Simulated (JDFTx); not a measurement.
# Geometry relaxation of Cu (part 1 of 2)

Cu (1 atom in the cell), computed with Kohn-Sham DFT of a periodic cell, r2SCAN, SG15-PBE-1.2, no spin polarisation (JDFTx 1.7.0 (patched build)).

The structure derives from a Materials Project entry.

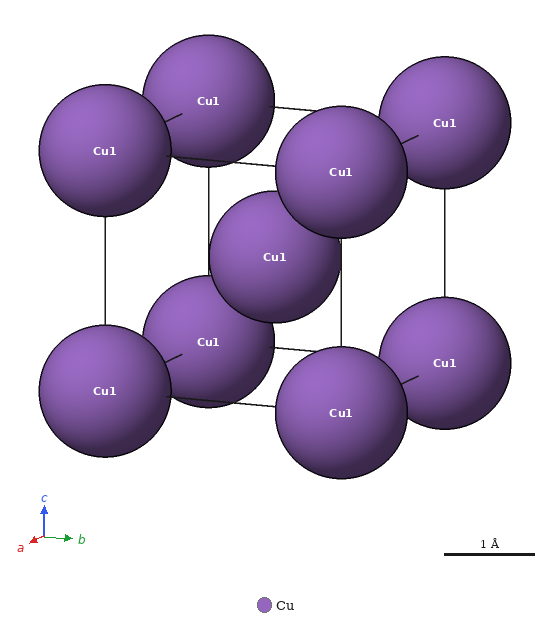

**Figure 1.** The input geometry (spheres-only view of the cell 2 times as large as that of the calculation, set on its symmetry axes, seen slightly off an axis; atoms are numbered from 1 in the order of the input).

Input:
```
lattice \
   -2.7264842292     2.7264842292     2.7264842292 \
    2.7264842292    -2.7264842292     2.7264842292 \
    2.6004170657     2.6004170657    -2.6004170657
coords-type Cartesian
ion Cu     0.0000000000     0.0000000000     0.0000000000 1

ion-species pseudo/Cu.upf
elec-cutoff 50
elec-ex-corr mgga-x-r2scan mgga-c-r2scan
kpoint-folding 6 6 6
elec-smearing Fermi 0.0018374661
elec-n-bands 15
electronic-SCF nIterations 100 energyDiffThreshold 1e-09
electronic-minimize nIterations 30 energyDiffThreshold 1e-7
forces-output-coords Cartesian
lattice-minimize nIterations 40 energyDiffThreshold 1e-6

dump-name run.$VAR
dump End Ecomponents EigStats BandEigs Kpoints Forces Stress
```

Hardware: 1 thread of Arm Neoverse V2, 24 GiB of memory available, shared host.

Launched with:
```bash
jdftx -c 1 -i Cu.in -o Cu.out
```

The program's output:
```
*************** JDFTx 1.7.0 (patched build) ***************

Input parsed successfully to the following command list (including defaults):
[... the input with its defaults ...]

---------- Setting up symmetries ----------

Found 16 point-group symmetries of the bravais lattice
Found 16 space-group symmetries with basis
Applied RMS atom displacement 0 bohrs to make symmetries exact.

---------- Initializing the Grid ----------
R =
[     -2.72648      2.72648      2.72648  ]
[      2.72648     -2.72648      2.72648  ]
[      2.60042      2.60042     -2.60042  ]
unit cell volume = 77.3231
G =
[ -3.22706e-17    1.15225    1.20811  ]
[    1.15225 -3.22706e-17    1.20811  ]
[    1.15225    1.15225 -2.88137e-17  ]
Minimum fftbox size, Smin = [  32  32  32  ]
Chosen fftbox size, S = [  32  32  32  ]

---------- Exchange Correlation functional ----------
Initialized LibXC exchange functional 'Re-regularized SCAN exchange by Furness et al'
Initialized LibXC correlation functional 'Re-regularized SCAN correlation by Furness et al'

---------- Setting up pseudopotentials ----------
Width of ionic core gaussian charges (only for fluid interactions / plotting) set to 0

Reading pseudopotential file 'pseudo/Cu.upf':
  'Cu' pseudopotential, 'PBE' functional
  Generated using ONCVPSP code by D. R. Hamann
  19 valence electrons, 0 orbitals, 6 projectors, 602 radial grid points, with lMax = 2
  Core radius for overlap checks: 1.69 bohrs.

Initialized 1 species with 1 total atoms.

Folded 1 k-points by 6x6x6 to 216 k-points.

---------- Setting up k-points, bands, fillings ----------
Reduced to 30 k-points under symmetry.
Computing the number of bands and number of electrons
Calculating initial fillings.
nElectrons:  19.000000   nBands: 15   nStates: 30

----- Setting up reduced wavefunction bases (one per k-point) -----
average nbasis = 1305.116 , ideal nbasis = 1305.744

---------- Setting up ewald sum ----------
Optimum gaussian width for ewald sums = 1.675805 bohr.
Real space sum over 2197 unit cells with max indices [  6  6  6  ]
Reciprocal space sum over 2197 terms with max indices [  6  6  6  ]

---------- Allocating electronic variables ----------
Initializing wave functions:  (No orbitals for LCAO)  bandwidth-limited random numbers

--------- Lattice Minimization ---------

Setting the auxilliary hamiltonian equal to the subspace hamiltonian.

-------- Electronic minimization -----------
Will mix electronic and kinetic density at each iteration.
	FillingsUpdate:  mu: +2.170195738  nElectrons: 19.000000
	FillingsUpdate:  mu: -1.057611263  nElectrons: 19.000000
SCF: Cycle:  0   F: -173.263896551120666   dF: -6.755e+01   |Residual|: 2.922e+01   |deigs|: 4.638e+00
	FillingsUpdate:  mu: -0.061479475  nElectrons: 19.000000
SCF: Cycle:  1   F: -175.223398080425085   dF: -1.960e+00   |Residual|: 3.732e+01   |deigs|: 1.261e+00
	FillingsUpdate:  mu: -2.418447574  nElectrons: 19.000000
SCF: Cycle:  2   F: -161.999128444422951   dF: +1.322e+01   |Residual|: 8.455e+01   |deigs|: 2.635e+00
	FillingsUpdate:  mu: +1.977795644  nElectrons: 19.000000
SCF: Cycle:  3   F: -155.560671633342622   dF: +6.438e+00   |Residual|: 4.551e+01   |deigs|: 6.911e+00
	FillingsUpdate:  mu: +0.638757707  nElectrons: 19.000000
SCF: Cycle:  4   F: -182.049208008887234   dF: -2.649e+01   |Residual|: 4.590e+00   |deigs|: 1.727e+00
	FillingsUpdate:  mu: +0.686039204  nElectrons: 19.000000
SCF: Cycle:  5   F: -182.559537654198664   dF: -5.103e-01   |Residual|: 3.643e+00   |deigs|: 1.360e-01
	FillingsUpdate:  mu: +0.692978279  nElectrons: 19.000000
SCF: Cycle:  6   F: -182.592711641156626   dF: -3.317e-02   |Residual|: 3.285e+00   |deigs|: 1.212e-02
	FillingsUpdate:  mu: +0.841965492  nElectrons: 19.000000
SCF: Cycle:  7   F: -181.924588052324225   dF: +6.681e-01   |Residual|: 8.036e+00   |deigs|: 1.560e-01
	FillingsUpdate:  mu: +0.845945667  nElectrons: 19.000000
SCF: Cycle:  8   F: -181.874958675639078   dF: +4.963e-02   |Residual|: 8.369e+00   |deigs|: 5.688e-03
	FillingsUpdate:  mu: +0.742597528  nElectrons: 19.000000
SCF: Cycle:  9   F: -182.451603906333702   dF: -5.766e-01   |Residual|: 4.078e+00   |deigs|: 1.032e-01
	FillingsUpdate:  mu: +0.724711389  nElectrons: 19.000000
SCF: Cycle: 10   F: -182.519668416110903   dF: -6.806e-02   |Residual|: 3.067e+00   |deigs|: 1.991e-02
	FillingsUpdate:  mu: +0.654257923  nElectrons: 19.000000
SCF: Cycle: 11   F: -182.615591750132495   dF: -9.592e-02   |Residual|: 6.902e-01   |deigs|: 9.169e-02
	FillingsUpdate:  mu: +0.666886348  nElectrons: 19.000000
SCF: Cycle: 12   F: -182.619808166907433   dF: -4.216e-03   |Residual|: 1.302e-01   |deigs|: 2.050e-02
	FillingsUpdate:  mu: +0.669413035  nElectrons: 19.000000
SCF: Cycle: 13   F: -182.619416117430575   dF: +3.920e-04   |Residual|: 2.496e-01   |deigs|: 3.290e-03
	FillingsUpdate:  mu: +0.669526888  nElectrons: 19.000000
SCF: Cycle: 14   F: -182.619726646950397   dF: -3.105e-04   |Residual|: 1.979e-01   |deigs|: 1.638e-03
	FillingsUpdate:  mu: +0.668432954  nElectrons: 19.000000
SCF: Cycle: 15   F: -182.619917057185120   dF: -1.904e-04   |Residual|: 5.801e-02   |deigs|: 2.225e-03
	FillingsUpdate:  mu: +0.668381878  nElectrons: 19.000000
SCF: Cycle: 16   F: -182.619929375350068   dF: -1.232e-05   |Residual|: 2.476e-02   |deigs|: 2.384e-04
	FillingsUpdate:  mu: +0.668280270  nElectrons: 19.000000
SCF: Cycle: 17   F: -182.619932722961522   dF: -3.348e-06   |Residual|: 2.408e-02   |deigs|: 1.115e-04
	FillingsUpdate:  mu: +0.667964365  nElectrons: 19.000000
SCF: Cycle: 18   F: -182.619941059324844   dF: -8.336e-06   |Residual|: 1.653e-02   |deigs|: 4.565e-04
	FillingsUpdate:  mu: +0.667920201  nElectrons: 19.000000
SCF: Cycle: 19   F: -182.619942162523444   dF: -1.103e-06   |Residual|: 1.315e-02   |deigs|: 9.536e-05
	FillingsUpdate:  mu: +0.667892855  nElectrons: 19.000000
SCF: Cycle: 20   F: -182.619942586522001   dF: -4.240e-07   |Residual|: 1.010e-02   |deigs|: 4.507e-05
	FillingsUpdate:  mu: +0.667839802  nElectrons: 19.000000
SCF: Cycle: 21   F: -182.619943038053464   dF: -4.515e-07   |Residual|: 3.570e-03   |deigs|: 9.857e-05
	FillingsUpdate:  mu: +0.667813425  nElectrons: 19.000000
SCF: Cycle: 22   F: -182.619943116388953   dF: -7.834e-08   |Residual|: 4.288e-04   |deigs|: 5.083e-05
	FillingsUpdate:  mu: +0.667812313  nElectrons: 19.000000
SCF: Cycle: 23   F: -182.619943122247946   dF: -5.859e-09   |Residual|: 1.033e-04   |deigs|: 5.299e-06
	FillingsUpdate:  mu: +0.667814979  nElectrons: 19.000000
SCF: Cycle: 24   F: -182.619943123356705   dF: -1.109e-09   |Residual|: 2.898e-04   |deigs|: 7.938e-06
	FillingsUpdate:  mu: +0.667813106  nElectrons: 19.000000
SCF: Cycle: 25   F: -182.619943124063070   dF: -7.064e-10   |Residual|: 4.727e-05   |deigs|: 1.198e-05
	FillingsUpdate:  mu: +0.667813283  nElectrons: 19.000000
SCF: Cycle: 26   F: -182.619943124160585   dF: -9.751e-11   |Residual|: 4.612e-05   |deigs|: 4.996e-06
SCF: Converged (|Delta E|<1.000000e-09 for 2 iters).

Setting wave functions to eigenvectors of Hamiltonian
# Lattice vectors:
R =
[     -2.72648      2.72648      2.72648  ]
[      2.72648     -2.72648      2.72648  ]
[      2.60042      2.60042     -2.60042  ]
unit cell volume = 77.3231

# Strain tensor in Cartesian coordinates:
[            0            0            0  ]
[            0            0            0  ]
[            0            0            0  ]

# Stress tensor in Cartesian coordinates [Eh/a0^3]:
[ -7.08468e-05            0            0  ]
[            0 -7.08468e-05            0  ]
[            0            0 -3.77823e-05  ]

# Ionic positions in cartesian coordinates:
ion Cu   0.000000000000000   0.000000000000000   0.000000000000000 1

# Forces in Cartesian coordinates:
force Cu   0.000000000000000  -0.000000000000000   0.000000000000000 1

# Energy components:
   Eewald =     -122.3728413070013801
       EH =       53.5496990103941215
     Eloc =     -117.9349784561331660
      Enl =      -62.0658035832958674
      Exc =      -17.4995086796090682
       KE =       83.7038700169906491
-------------------------------------
     Etot =     -182.6195629986546578
       TS =        0.0003801255059389
-------------------------------------
        F =     -182.6199431241605851

LatticeMinimize: Iter:   0  F: -182.619943124160585  |grad|_K:  1.943e-03

-------- Electronic minimization -----------
Will mix electronic and kinetic density at each iteration.
	FillingsUpdate:  mu: +0.667813283  nElectrons: 19.000000
	FillingsUpdate:  mu: +0.666268498  nElectrons: 19.000000
SCF: Cycle:  0   F: -182.619913061255005   dF: +1.473e-05   |Residual|: 6.930e-02   |deigs|: 6.990e-06
	FillingsUpdate:  mu: +0.667584951  nElectrons: 19.000000
SCF: Cycle:  1   F: -182.619944044237371   dF: -3.098e-05   |Residual|: 9.311e-03   |deigs|: 1.964e-03
	FillingsUpdate:  mu: +0.667206765  nElectrons: 19.000000
SCF: Cycle:  2   F: -182.619946734893716   dF: -2.691e-06   |Residual|: 4.396e-03   |deigs|: 4.940e-04
	FillingsUpdate:  mu: +0.667175797  nElectrons: 19.000000
SCF: Cycle:  3   F: -182.619946795288826   dF: -6.040e-08   |Residual|: 1.082e-03   |deigs|: 2.305e-05
	FillingsUpdate:  mu: +0.667170916  nElectrons: 19.000000
SCF: Cycle:  4   F: -182.619946808229571   dF: -1.294e-08   |Residual|: 2.312e-04   |deigs|: 1.143e-05
	FillingsUpdate:  mu: +0.667159820  nElectrons: 19.000000
SCF: Cycle:  5   F: -182.619946810430292   dF: -2.201e-09   |Residual|: 1.783e-04   |deigs|: 8.265e-06
	FillingsUpdate:  mu: +0.667156744  nElectrons: 19.000000
SCF: Cycle:  6   F: -182.619946810936625   dF: -5.063e-10   |Residual|: 4.325e-05   |deigs|: 5.112e-06
	FillingsUpdate:  mu: +0.667156358  nElectrons: 19.000000
SCF: Cycle:  7   F: -182.619946811049886   dF: -1.133e-10   |Residual|: 3.270e-05   |deigs|: 2.046e-06
SCF: Converged (|Delta E|<1.000000e-09 for 2 iters).

Setting wave functions to eigenvectors of Hamiltonian
LatticeMinimize: 	Wolfe criterion not satisfied: alpha: 1  (E-E0)/|gdotd0|: -0.976115  gdotd/gdotd0: 0.93731 (taking cubic step)

-------- Electronic minimization -----------
Will mix electronic and kinetic density at each iteration.
	FillingsUpdate:  mu: +0.667156358  nElectrons: 19.000000
	FillingsUpdate:  mu: +0.664075817  nElectrons: 19.000000
SCF: Cycle:  0   F: -182.619817773690443   dF: +5.962e-05   |Residual|: 1.397e-01   |deigs|: 5.991e-06
	FillingsUpdate:  mu: +0.666715379  nElectrons: 19.000000
SCF: Cycle:  1   F: -182.619942111633861   dF: -1.243e-04   |Residual|: 2.114e-02   |deigs|: 3.950e-03
	FillingsUpdate:  mu: +0.665932510  nElectrons: 19.000000
SCF: Cycle:  2   F: -182.619953201921618   dF: -1.109e-05   |Residual|: 8.776e-03   |deigs|: 1.029e-03
	FillingsUpdate:  mu: +0.665868707  nElectrons: 19.000000
SCF: Cycle:  3   F: -182.619953363836913   dF: -1.619e-07   |Residual|: 3.334e-03   |deigs|: 4.777e-05
	FillingsUpdate:  mu: +0.665863591  nElectrons: 19.000000
SCF: Cycle:  4   F: -182.619953421933218   dF: -5.810e-08   |Residual|: 8.848e-04   |deigs|: 3.026e-05
	FillingsUpdate:  mu: +0.665853750  nElectrons: 19.000000
SCF: Cycle:  5   F: -182.619953432900957   dF: -1.097e-08   |Residual|: 2.766e-04   |deigs|: 1.295e-05
	FillingsUpdate:  mu: +0.665842492  nElectrons: 19.000000
SCF: Cycle:  6   F: -182.619953435729172   dF: -2.828e-09   |Residual|: 1.872e-04   |deigs|: 1.234e-05
	FillingsUpdate:  mu: +0.665843306  nElectrons: 19.000000
SCF: Cycle:  7   F: -182.619953436568750   dF: -8.396e-10   |Residual|: 8.047e-05   |deigs|: 3.261e-06
	FillingsUpdate:  mu: +0.665843919  nElectrons: 19.000000
SCF: Cycle:  8   F: -182.619953436723705   dF: -1.550e-10   |Residual|: 3.646e-05   |deigs|: 1.542e-06
SCF: Converged (|Delta E|<1.000000e-09 for 2 iters).

Setting wave functions to eigenvectors of Hamiltonian
# Lattice vectors:
R =
[     -2.72895      2.72895      2.72895  ]
[      2.72895     -2.72895      2.72895  ]
[      2.60167      2.60167     -2.60167  ]
unit cell volume = 77.5006

# Strain tensor in Cartesian coordinates:
[  0.000905661            0            0  ]
[            0  0.000905661            0  ]
[            0            0  0.000482939  ]

# Stress tensor in Cartesian coordinates [Eh/a0^3]:
[ -5.82246e-05            0            0  ]
[            0 -5.82246e-05            0  ]
[            0            0 -2.56532e-05  ]

# Ionic positions in cartesian coordinates:
ion Cu   0.000000000000000   0.000000000000000   0.000000000000000 1

# Forces in Cartesian coordinates:
force Cu   0.000000000000000   0.000000000000000  -0.000000000000000 1

# Energy components:
   Eewald =     -122.2792044340657895
       EH =       53.6111672907498757
     Eloc =     -118.0896509890775121
      Enl =      -62.0665887552224760
      Exc =      -17.4989678118568328
       KE =       83.7036699893639735
-------------------------------------
     Etot =     -182.6195747101087932
       TS =        0.0003787266149163
-------------------------------------
        F =     -182.6199534367237050

LatticeMinimize: Iter:   1  F: -182.619953436723705  |grad|_K:  1.569e-03  alpha:  3.000e+00  linmin: -9.983e-01

-------- Electronic minimization -----------
Will mix electronic and kinetic density at each iteration.
	FillingsUpdate:  mu: +0.665843919  nElectrons: 19.000000
	FillingsUpdate:  mu: +0.649411345  nElectrons: 19.000000
SCF: Cycle:  0   F: -182.616025137712086   dF: +1.524e-03   |Residual|: 7.556e-01   |deigs|: 1.484e-04
	FillingsUpdate:  mu: +0.663397015  nElectrons: 19.000000
SCF: Cycle:  1   F: -182.619683980554868   dF: -3.659e-03   |Residual|: 1.103e-01   |deigs|: 2.146e-02
	FillingsUpdate:  mu: +0.659213899  nElectrons: 19.000000
SCF: Cycle:  2   F: -182.619967171380580   dF: -2.832e-04   |Residual|: 5.419e-02   |deigs|: 5.376e-03
	FillingsUpdate:  mu: +0.658869377  nElectrons: 19.000000
SCF: Cycle:  3   F: -182.619971694980251   dF: -4.524e-06   |Residual|: 1.500e-02   |deigs|: 2.947e-04
	FillingsUpdate:  mu: +0.658797457  nElectrons: 19.000000
SCF: Cycle:  4   F: -182.619972719843389   dF: -1.025e-06   |Residual|: 3.892e-03   |deigs|: 1.089e-04
	FillingsUpdate:  mu: +0.658723395  nElectrons: 19.000000
SCF: Cycle:  5   F: -182.619972933259277   dF: -2.134e-07   |Residual|: 1.149e-03   |deigs|: 6.099e-05
	FillingsUpdate:  mu: +0.658672382  nElectrons: 19.000000
SCF: Cycle:  6   F: -182.619972982413685   dF: -4.915e-08   |Residual|: 7.147e-04   |deigs|: 5.135e-05
	FillingsUpdate:  mu: +0.658672025  nElectrons: 19.000000
SCF: Cycle:  7   F: -182.619972997435696   dF: -1.502e-08   |Residual|: 2.286e-04   |deigs|: 1.293e-05
	FillingsUpdate:  mu: +0.658672195  nElectrons: 19.000000
SCF: Cycle:  8   F: -182.619972999561668   dF: -2.126e-09   |Residual|: 2.686e-04   |deigs|: 1.345e-06
	FillingsUpdate:  mu: +0.658673511  nElectrons: 19.000000
SCF: Cycle:  9   F: -182.619973000480996   dF: -9.193e-10   |Residual|: 1.783e-04   |deigs|: 2.772e-06
	FillingsUpdate:  mu: +0.658675130  nElectrons: 19.000000
SCF: Cycle: 10   F: -182.619973000797643   dF: -3.166e-10   |Residual|: 1.630e-05   |deigs|: 3.765e-06
SCF: Converged (|Delta E|<1.000000e-09 for 2 iters).
```
